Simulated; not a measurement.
Structure data:

```cif
data_structure
_symmetry_space_group_name_H-M 'P 1'
_symmetry_Int_Tables_number 1
_cell_length_a 3.8544
_cell_length_b 4.2673
_cell_length_c 39.2235
_cell_angle_alpha 90.000
_cell_angle_beta 90.000
_cell_angle_gamma 90.000
_cell_volume 645.15
loop_
_atom_site_label
_atom_site_type_symbol
_atom_site_fract_x
_atom_site_fract_y
_atom_site_fract_z
_atom_site_occupancy
Ge1 Ge 0.75000 0.60693 0.19121 1
Se1 Se 0.25000 0.00620 0.19802 1
Se2 Se 0.75000 0.50620 0.25580 1
Ge2 Ge 0.25000 0.10693 0.26261 1
Ge3 Ge 0.75000 0.89307 0.32776 1
Se3 Se 0.25000 0.49380 0.33457 1
Se4 Se 0.75000 0.99380 0.39234 1
Ge4 Ge 0.25000 0.39307 0.39916 1
Ge5 Ge 0.75000 0.60693 0.46430 1
Se5 Se 0.25000 0.00620 0.47111 1
Se6 Se 0.75000 0.50620 0.52889 1
Ge6 Ge 0.25000 0.10693 0.53570 1
Ge7 Ge 0.75000 0.89307 0.60084 1
Se7 Se 0.25000 0.49380 0.60766 1
Se8 Se 0.75000 0.99380 0.66543 1
Ge8 Ge 0.25000 0.39307 0.67224 1
Ge9 Ge 0.75000 0.60693 0.73739 1
Se9 Se 0.25000 0.00620 0.74420 1
Se10 Se 0.75000 0.50620 0.80198 1
Ge10 Ge 0.25000 0.10693 0.80879 1
```

> Before looking at a picture, describe the arrangement of atoms.

The solid is GeSe. With Z = 10, the cell contains 10 Ge, 10 Se. Ge is surrounded by three Se in a trigonal pyramidal arrangement at 2.57 to 2.59 Å. Around each Se lie three Ge in a trigonal pyramidal arrangement at 2.57 to 2.59 Å. The contacts within bonding distance build GeSe layers parallel to (001).

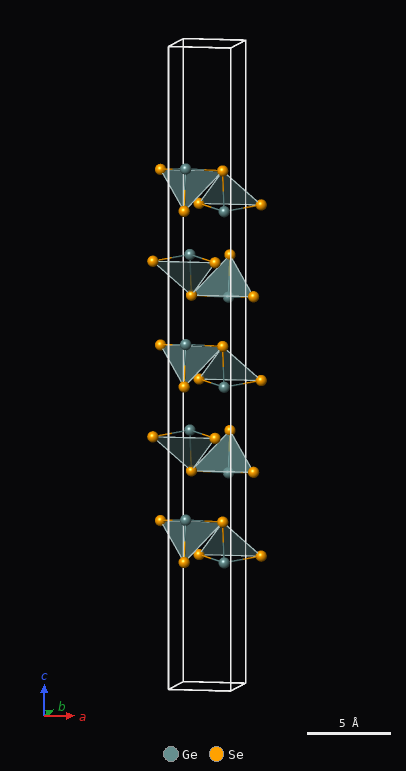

This polyhedral model is shown slightly off an axis. Lines trace the edges of the simulation cell. Some atoms of the next cells are drawn as well. Colours: germanium teal, selenium orange.

Its origin is a structure based on an entry of the Crystallography Open Database, from which, or from its relaxed cell, a slab was cut. Earlier steps of the study, as a rule a relaxation of our own, may have changed the cell and positions, so they can lie some per cent off the listed ones. The program was used for an electronic-structure calculation on it.

Time and hardware: a run of the PBEsol single point behind this (20 atoms in its input) needed 4.7 min of wall time on 2 threads of Arm Neoverse V2, with a peak memory of 2.8 GiB. Command: `dft run input.yaml --threads 2 --pin off --max-ram 5120MiB --backend cpu --events-out ev --progress --plain --runs-dir out`. The host was shared, so the time is rough. The program was a development build.
